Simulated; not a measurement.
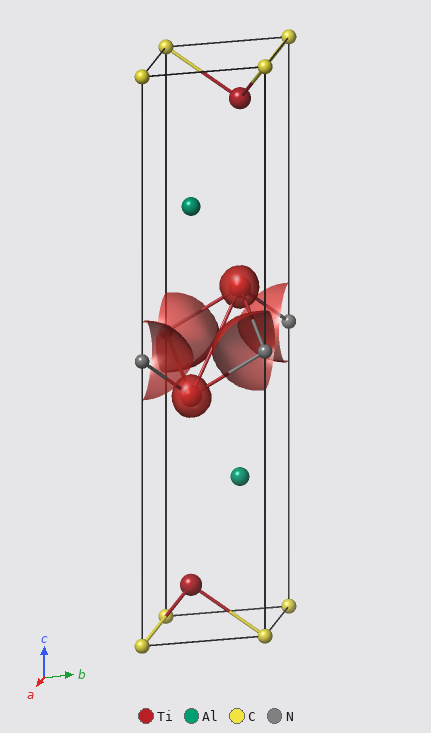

The picture shows: Ti$_{4}$Al$_{2}$CN. Density of the Kohn–Sham states from −8.2 to −5.5 eV about the Fermi level (the lower third of the occupied valence band), scaled to one electron a cell: red surface at 0.02 1/Å³, in the conventional cell seen at an oblique angle.

Space group P-3m1. The cell comes from a database of computed structures, not from a measurement.

These are results of DFT PBE, scalar-relativistic, plane waves, PAW, not measurements.

Core electrons are frozen (PAW), so the fields are smoothed inside the atomic spheres.

```yaml
crystal:
  lattice:
    - [3.03741, 0.00000, 0.00000]
    - [-1.51871, 2.63048, 0.00000]
    - [0.00000, 0.00000, 13.64371]
  atoms:
    - { symbol: Ti, position: [0.66667, 0.33333, 0.41616] }
    - { symbol: Ti, position: [0.33333, 0.66667, 0.58384] }
    - { symbol: Ti, position: [0.33333, 0.66667, 0.91565] }
    - { symbol: Ti, position: [0.66667, 0.33333, 0.08435] }
    - { symbol: Al, position: [0.66667, 0.33333, 0.74897] }
    - { symbol: Al, position: [0.33333, 0.66667, 0.25103] }
    - { symbol: C, position: [0.00000, 0.00000, 0.00000] }
    - { symbol: N, position: [0.00000, 0.00000, 0.50000] }
```

Which atoms and orbitals make up these states?

Answer. Löwdin projections on the PAW files' atomic orbitals give N 2p (30 %), Al 3s (20 %) and Ti 3d (15 %).
- In space (atomic cells sized by Bader volumes) the density divides as Al about 40 %, N about 35 %, Ti about 25 % and C little.
- It nearly vanishes midway along the shortest C–Ti contact.

Cost of the run: 7 s on 2 threads of Arm Neoverse N1, with other jobs on the host, peak memory 0.43 GiB.
